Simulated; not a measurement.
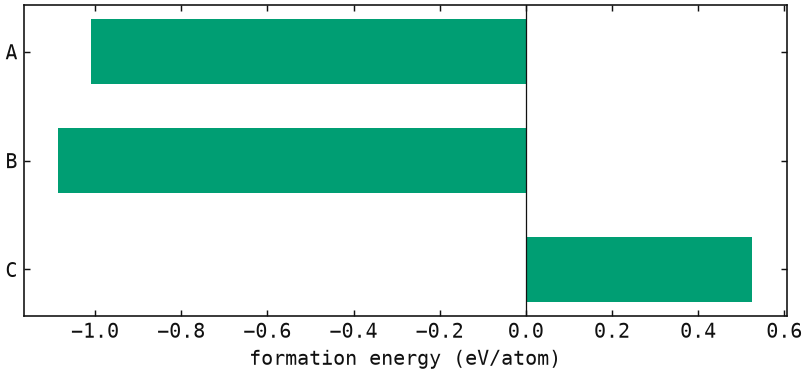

Plotted: formation energies of the crystals made by putting other elements on the sites of Ti for TiC, space group Fm-3m (No. 225). The labels are replaced by letters. In alphabetical order the cases are: Hf; Si; Zr.

Structure:
```
Ti C
1.0
     0.00000    2.16390    2.16390
     2.16390    0.00000    2.16390
     2.16390    2.16390    0.00000
Ti C
1 1
Cartesian
  0.0000 0.0000 0.0000
  2.1639 2.1639 2.1639
```

How it was computed, with an electronic-structure code: elements put in turn on all sites of one element of the given relaxed cell, each crystal relaxed again keeping its symmetry; energy over elements is per atom, over the elements' standard states; plane waves with PAW datasets, Γ-centred k mesh; energies extrapolated to zero smearing. Level: r2SCAN, no spin polarisation.

wave cutoff 500 eV.

> Which letter stands for which element in place of Ti?

A: Zr (−1.01 eV/atom); B: Hf (−1.09 eV/atom); C: Si (0.52 eV/atom).

Run times: 4 timed runs behind this (r2SCAN cell relaxation; inputs of 2 atoms) took 26 to 47 s of wall time each, on one thread of AMD EPYC 7R43 (Zen 3) or Intel Xeon at 2.5 GHz (Skylake/Cascade Lake). The hosts were shared, so the times are rough. The program was a development build.
